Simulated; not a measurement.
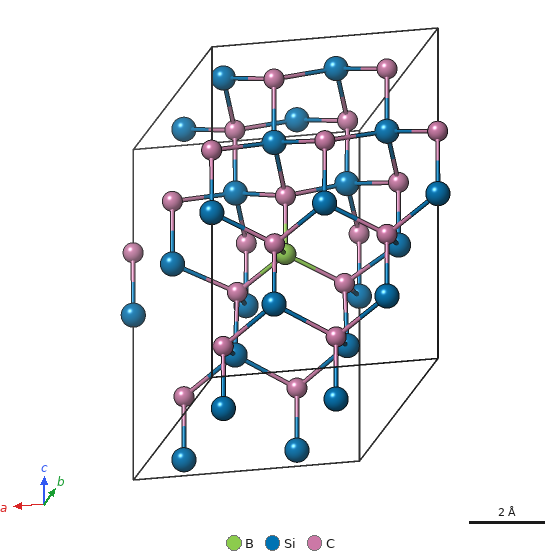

An orthographic ball-and-stick view of the structure, from a general direction. The lines enclose the supercell; boundary atoms appear with their images. The host is SiC, in a cell of 32 sites, and the cell carries a charge of -1.

**Find the defect and describe its site.**

Boron on a silicon site (a substitutional impurity). It is bonded to four C in a tetrahedral arrangement at about 1.8 Å.

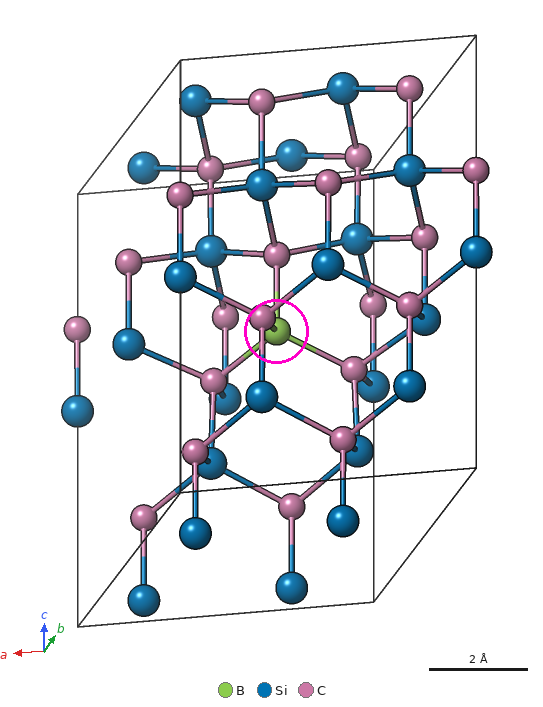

The same cell with a ring at the defect's site.

The atoms were relaxed in the host's cell with DFT PBEsol, scalar-relativistic, plane waves, PAW.

Run time: the PBEsol relaxation behind this (32 atoms in its input) needed 23 s of wall time on 4 threads of AMD EPYC (Zen 3), with a peak memory of 1.1 GiB. The machine was shared, so the time is rough. The program was a development build.
